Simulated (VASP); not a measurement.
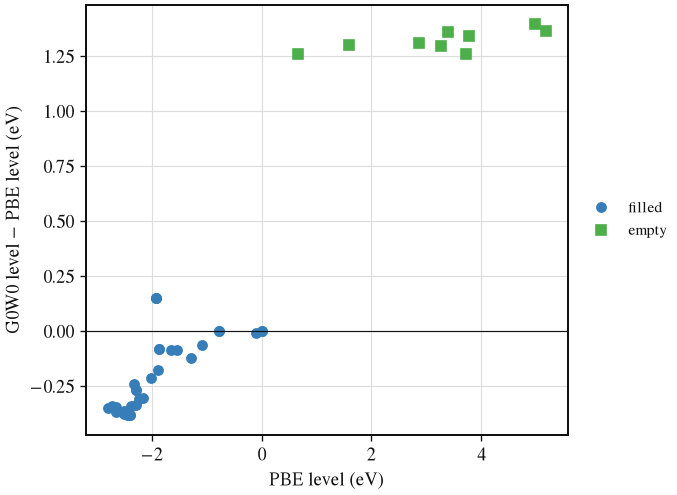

Change of each level from PBE to G0W0 against its PBE energy, both sets counted from their own valence top.

System: rocksalt AgBr, space group Fm-3m (No. 225), 2 atoms in the primitive cell; cubic a = 5.740 Å. Starting point: PBE, VASP PAW PBE potentials, release 64 (Ag_GW, Br_GW), no spin polarisation, no spin-orbit coupling, 4×4×4 k mesh, 500 eV cutoff, Gaussian smearing of 0.01 eV (VASP 6.6.1). Many-body step: G0W0 with GW iterations 1, cutoff of the response function 200 eV, frequency points 50 and empty bands 303.

### By how much does the gap open?

Over the k points that were corrected, the smallest gap goes from 0.66 eV in PBE (L to Γ) to 1.92 eV in G0W0 (L to Γ), a change of +1.26 eV (+192 %).

### What are the quasiparticle weights at the band edges?

The quasiparticle weight (renormalisation factor) lies between 0.71 and 0.80 for the top filled and first empty levels.

### Is the correction a rigid shift of the empty levels?

Counted from the valence top, the lowest empty level moves by +1.26 eV at Γ, +1.26 eV at L and +1.30 eV at X; over the 8 points that were corrected the shifts run from +1.26 to +1.40 eV: a spread of 0.14 eV on a mean of 1.31 eV, so one scissor shift describes this level well. The top filled level also moves against the valence top, by −0.34 eV at X.

| k point | PBE direct gap (eV) | G0W0 direct gap (eV) |
| --- | --- | --- |
| Γ | 2.58 | 3.69 |
| L | 3.72 | 4.98 |
| X | 3.89 | 5.52 |

The k mesh is coarse (spacing up to 0.47 Å⁻¹), so the values aren't converged. Bands, screening cutoff and mesh are small and nothing is extrapolated, so the quasiparticle values aren't converged. Spin-orbit coupling is left out, which matters for Br.

The VASP run behind this (2 atoms in its input) took 2.2 min of wall time on 4 MPI ranks of AMD EPYC 9R45 (Zen 5). The command was `mpirun -np 4 vasp_std > vasp.out`. The host was shared with other jobs, which can slow a run.
